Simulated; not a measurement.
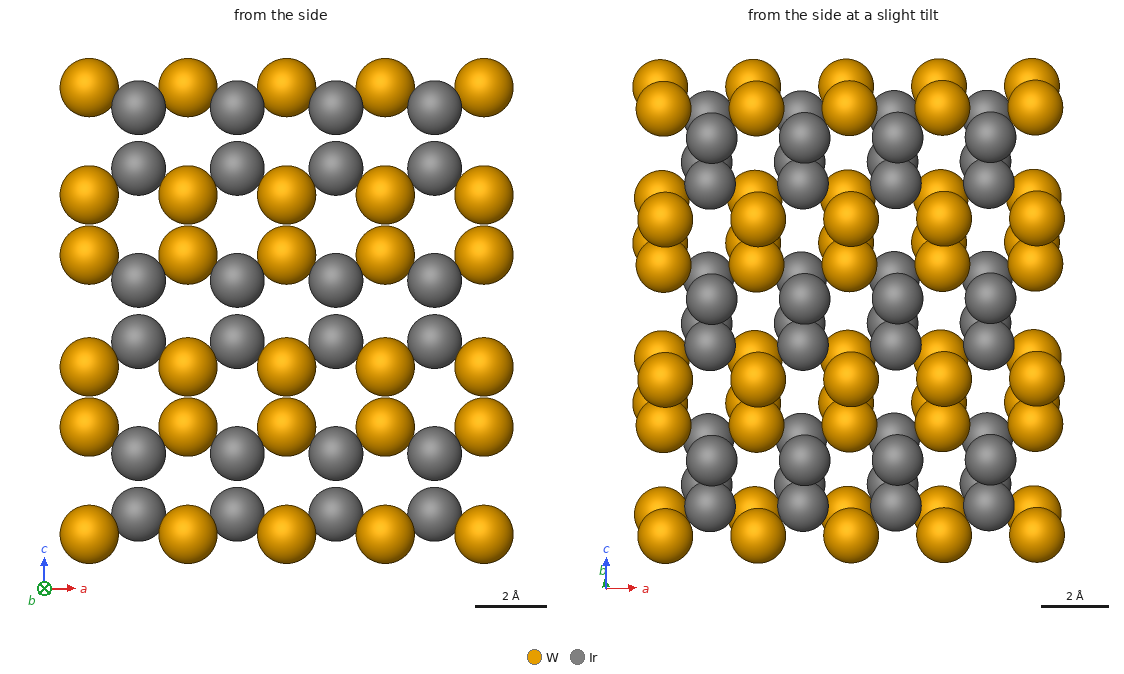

A spheres-only picture of a periodic slab, seen from the side and from the side at a slight tilt. The surface normal points up in side views; the vacuum is left out. 4×2 cells are drawn in the plane, with atoms at the edges repeated.

The cell holds 6 Ir, 6 W. The slab was cut from bulk IrW (Pmma).

Which species face the vacuum on either side?

Answer. The top face ends in W, the bottom face in W. The two faces are alike.

Estimate the thickness.

Answer. About 13 Å from the lowest to the highest atom.

Along which plane was the crystal cut?

Answer. (0 0 1).

Results below were computed with an electronic-structure code, DFT PBE, scalar-relativistic, plane waves, PAW; the settings were 420 eV cutoff, Brillouin-zone sampling on a 12×8×1 mesh, Gaussian smearing of 0.1 eV, no spin polarisation.

What is the work function on either side?

Answer. 4.44 eV on both faces.

Origin of the cell: a structure based on an entry of the Crystallography Open Database, from which, or from its relaxed cell, a slab was cut. The atoms were relaxed in a fixed cell with DFT PBE, scalar-relativistic, plane waves, PAW.

Cost: the PBE relaxation behind this (12 atoms in its input) took 5 min (wall time) on 4 threads of Arm Neoverse V1, with a peak memory of 1.6 GiB. The command was `dft run input.yaml --threads 4 --pin off --max-ram 10240MiB --backend cpu --events-out ev --progress --plain --runs-dir out`. The host was shared, and the program was a development build.
